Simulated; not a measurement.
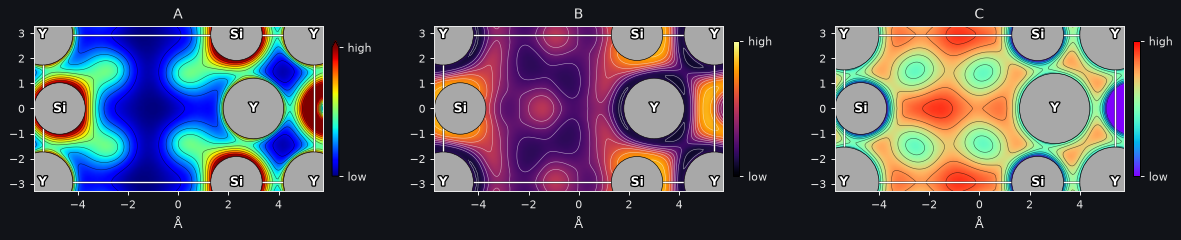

YSi: 3 fields on the (101) plane of the conventional cell, with unlabelled colour scales. Grey discs cover the atomic cores.

Space group Cmcm; a structure from a database of computed crystals, not necessarily the ambient phase; changed on purpose from its base cell (volume × 1.10, shape and atoms relaxed); computed pressure about −7 GPa in this cell.

Method: DFT PBEsol, scalar-relativistic, plane waves, PAW.

> The panels show electron localisation function, electrostatic potential energy of an electron and valence pseudo-density in some order. Assign them.

Panel A: valence pseudo-density. Panel B: electron localisation function. Panel C: electrostatic potential energy of an electron (low next to the atoms, rising into the space between them). From the grid: Y–Si (3.01 Å): the density is about 0.18 e/Å³ at the midpoint; the ELF peaks at about 0.75 in the valence shell of Si, 1.0 Å from its nucleus, and drops to about 0.10 between the two atoms. Y–Si (3.08 Å): the density is about 0.17 e/Å³ at the midpoint; the ELF peaks at about 0.85 in the valence shell of Si, 1.0 Å from its nucleus, and drops to about 0.10 between the two atoms.

The PBEsol fixed-volume relaxation behind this (4 atoms in its input) took 3.4 min on one thread of Intel Xeon at 2.5 GHz (Skylake/Cascade Lake), with a peak memory of 0.64 GiB. Launch command: `dft run input.yaml --threads 1 --pin off --max-ram 2560MiB --backend cpu --events-out ev --progress --plain --runs-dir out`. The host was shared with other jobs. The program was a development build.
